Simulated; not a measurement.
# VSn$_{7}$O$_{16}$ (cell charge −1, with a compensating background) (cell with a defect): what the fields show

The calculation's input:

```
crystal:
  lattice:
    - [4.8271903452, -4.8271903452, 0.0]
    - [4.8271903452, 4.8271903452, 0.0]
    - [-4.8271903452, 0.0, 6.4763045089]
  atoms:
    - { symbol: V, position: [0.1130899702, 0.6260934247, 0.2484694864], spin: 2.0 }
    - { symbol: Sn, position: [0.3726995436, 0.8717864808, 0.742445453] }
    - { symbol: Sn, position: [0.6266763235, 0.1252159752, 0.2493359009] }
    - { symbol: Sn, position: [0.8796047678, 0.3786818907, 0.7562371518] }
    - { symbol: Sn, position: [0.497578969, 0.5009010403, 0.0006772151] }
    - { symbol: Sn, position: [0.7462244901, 0.7495489538, 0.4979991799] }
    - { symbol: Sn, position: [0.0037534966, 0.0018428795, 0.0025356044] }
    - { symbol: Sn, position: [0.2505590337, 0.2486504746, 0.4961432537] }
    - { symbol: O, position: [0.8353462374, 0.6290638304, 0.2478996529] }
    - { symbol: O, position: [0.0682751098, 0.8750546612, 0.7490462257] }
    - { symbol: O, position: [0.3220145755, 0.1252352935, 0.2493399132] }
    - { symbol: O, position: [0.5685744123, 0.3753876338, 0.7496281689] }
    - { symbol: O, position: [0.4321105212, 0.6266687944, 0.2502136955] }
    - { symbol: O, position: [0.6843281967, 0.8764282642, 0.7517908034] }
    - { symbol: O, position: [0.9318635865, 0.1252319813, 0.2493385772] }
    - { symbol: O, position: [0.1818841854, 0.3740196853, 0.7468872049] }
    - { symbol: O, position: [0.0143317335, 0.3227412801, 0.0158719627] }
    - { symbol: O, position: [0.2418685572, 0.5540862848, 0.4783963825] }
    - { symbol: O, position: [0.5015537827, 0.8055853442, -0.0026334532] }
    - { symbol: O, position: [0.7535335479, 0.057551904, 0.5013143123] }
    - { symbol: O, position: [0.007168117, 0.6924086727, 0.0173490996] }
    - { symbol: O, position: [0.2491696586, 0.9272712686, 0.4823926463] }
    - { symbol: O, position: [0.5015595528, 0.1929037702, -0.0026335878] }
    - { symbol: O, position: [0.7535315486, 0.4448585428, 0.5013014662] }
  host:
    lattice:
      - [4.8271903452, 0.0, 0.0]
      - [0.0, 4.8271903452, 0.0]
      - [0.0, 0.0, 3.2381522545]
    atoms:
      - { symbol: Sn, position: [0.5, 0.5, 0.5] }
      - { symbol: Sn, position: [0.0, 0.0, 0.0] }
      - { symbol: O, position: [0.1934234766, 0.8065765234, 0.5] }
      - { symbol: O, position: [0.8065765234, 0.1934234766, 0.5] }
      - { symbol: O, position: [0.3065765234, 0.3065765234, 0.0] }
      - { symbol: O, position: [0.6934234766, 0.6934234766, 0.0] }
total_charge: -1
basis:
  ecutwfc: 420
  xc_grid: 2
kpoints:
  mp_grid: { grid: [3, 3, 3], shift: [0.0, 0.0, 0.0] }
hamiltonian:
  xc: pbe
scf:
  occupations: { method: gaussian, width: 0.01 }
output:
  forces: true
  stress: false
  eigenvalues: true
  populations: true
  charged_corrections:
    defect_position: [0.125, 0.625, 0.25]
    epsilon: [[14.0248, 0.0, 0.0], [0.0, 14.0248, 0.0], [0.0, 0.0, 10.8937]]
  write_density: true
  write_potential: true
  elf: true
  volumetric_format: npy
magnetization:
  spin_polarized: true
relax:
  adjacent_minimum: "off"
  f_tol: 0.025
  max_steps: 45
```

Command:

```sh
dft run input.yaml --threads 4 --pin off --max-ram 10240MiB --backend cpu --events-out ev --progress --plain --runs-dir out
```

The fields are those of the run's last geometry, not of the input's.

Spin-polarised.

Level of theory: DFT PBE, scalar-relativistic, plane waves, PAW.

In a PAW calculation such maps are meaningful between the atoms, not at the nuclei.

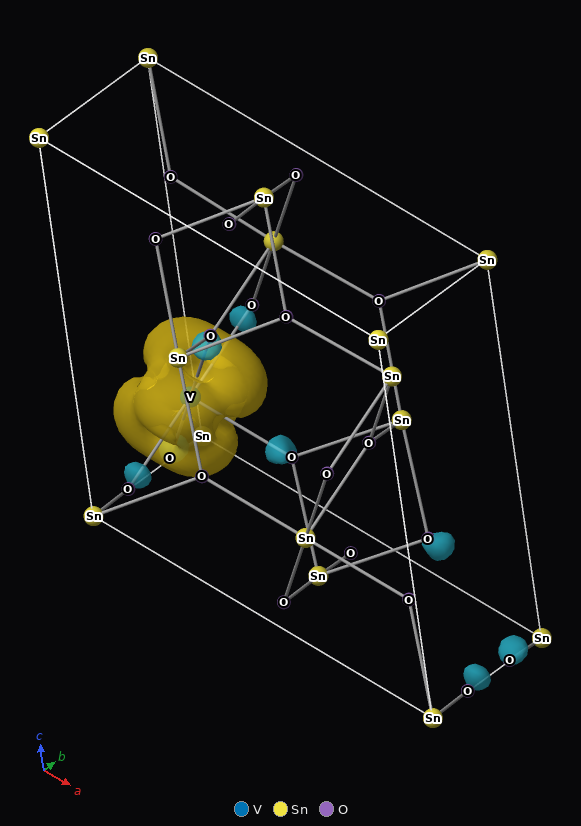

Figure 1. Isosurfaces of the spin density at +0.03 (yellow) and −0.03 e/Å³ (cyan), seen slightly off an axis. Sticks mark near contacts.

> Where is the spin, and how is it ordered?

The spin density sits on V: +1.4 μB in one cell of 24 atoms: a single local moment. The cell of the calculation (24 atoms) carries 1.9 μB of net spin moment.

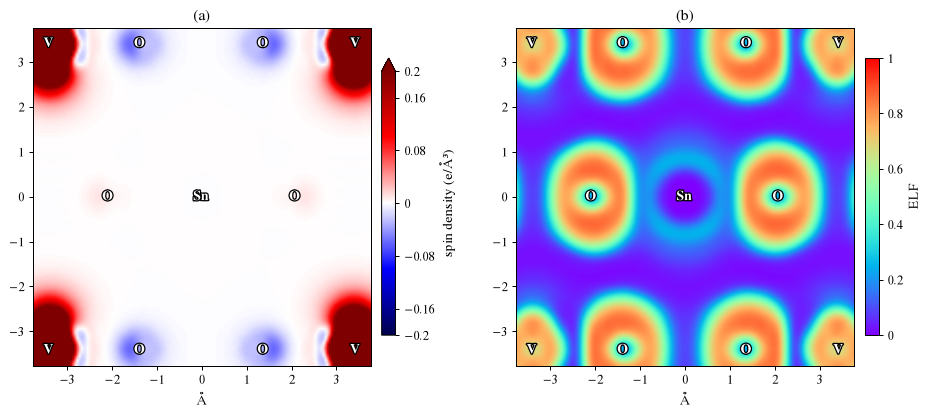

Figure 2. (a) magnetisation density (up minus down); (b) ELF on the (001) plane of the calculation cell.

> What do the fields say about this system?

Atoms in the plane: V, Sn and O.
V–O (2.04 Å): the ELF peaks at about 0.85 in the valence shell of O, 0.6 Å from its nucleus, and is about 0.15 at the midpoint; no localised pair shows between them.
Sn–O (2.08 Å): the ELF peaks at about 0.80 in the valence shell of O, 0.6 Å from its nucleus, and is about 0.25 at the midpoint: no shared electron pair shows on this line.
The ELF also peaks beside O, away from the bonds: non-bonding electrons, paired or unpaired.
The features right at V lie inside the PAW spheres, where the map follows smoothed inner orbitals and isn't to be read closely.

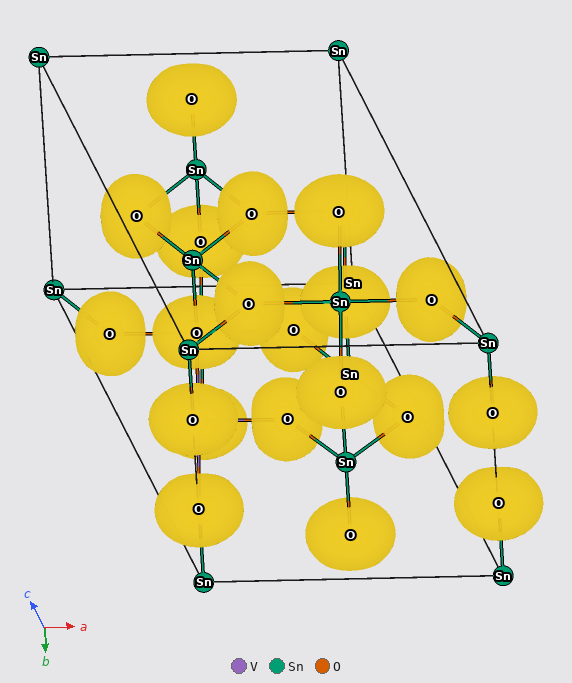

Figure 3. Isosurface of the electron localisation function at 0.65 (yellow), seen at an oblique angle. Core shells and regions of very low density are left out. Sticks mark near contacts.

> What do the ELF domains correspond to?

The ELF exceeds this value in 16 regions wrapped around O (the valence shell of each), counted in one cell of 24 atoms. Any copies at cell faces, edges or corners count once.

> Metal or insulator at this level of theory?

It has no gap at the Fermi level in this calculation.
